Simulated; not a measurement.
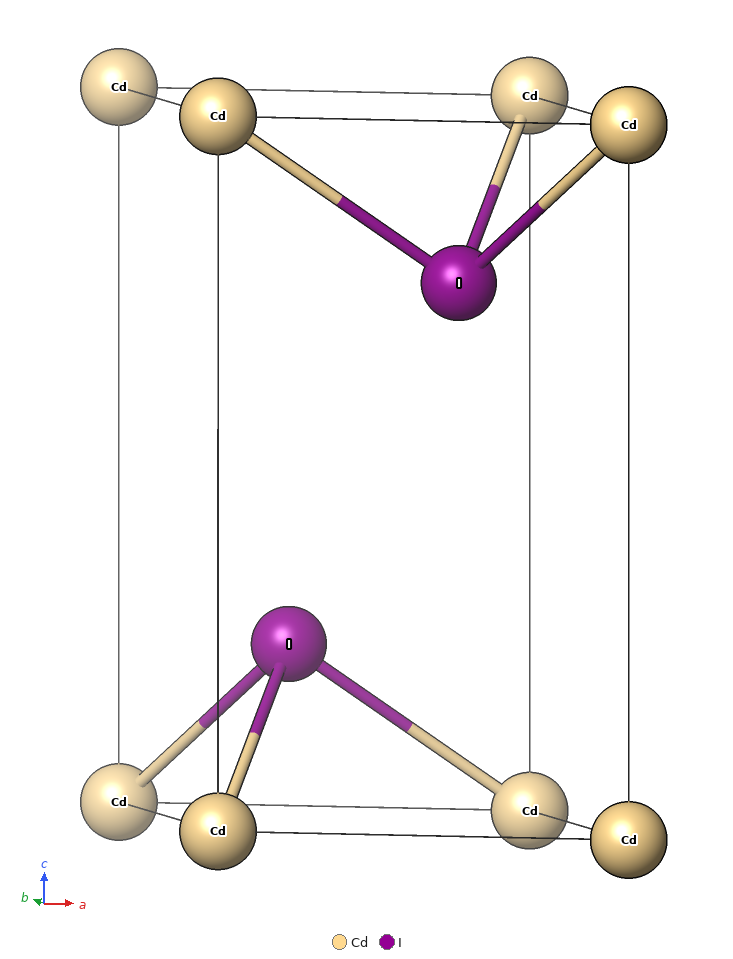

We look at a ball-and-stick model of the crystal from a general direction. The conventional unit cell is outlined; an atom on or near a face, edge or corner is repeated at each equivalent position.

CdI2, space group P-3m1 (No. 164), a = 4.29 Å, b = 4.29 Å, c = 7.18 Å, α = 90.00°, β = 90.00°, γ = 120.00°.

Level of theory: DFT r2SCAN, scalar-relativistic, plane waves, PAW. Settings were wavefunction cutoff 500 eV, a 6×6×4 grid in reciprocal space, Gaussian smearing of 0.02 eV, no spin polarisation.

**What does the calculation say: metal or gapped?**

A semiconductor at this level, with a gap of 2.86 eV on the k-mesh (the true edges may lie between mesh points, so the gap can be somewhat smaller).

It goes back to a structure as deposited in the Crystallography Open Database. The structure drawn was relaxed with DFT r2SCAN, scalar-relativistic, plane waves, PAW.

The r2SCAN cell relaxation behind this (3 atoms in its input) took 46 s of wall time on one thread of Intel Xeon Platinum 8488C (Sapphire Rapids). The host was shared, so the time is rough. The program was a development build.
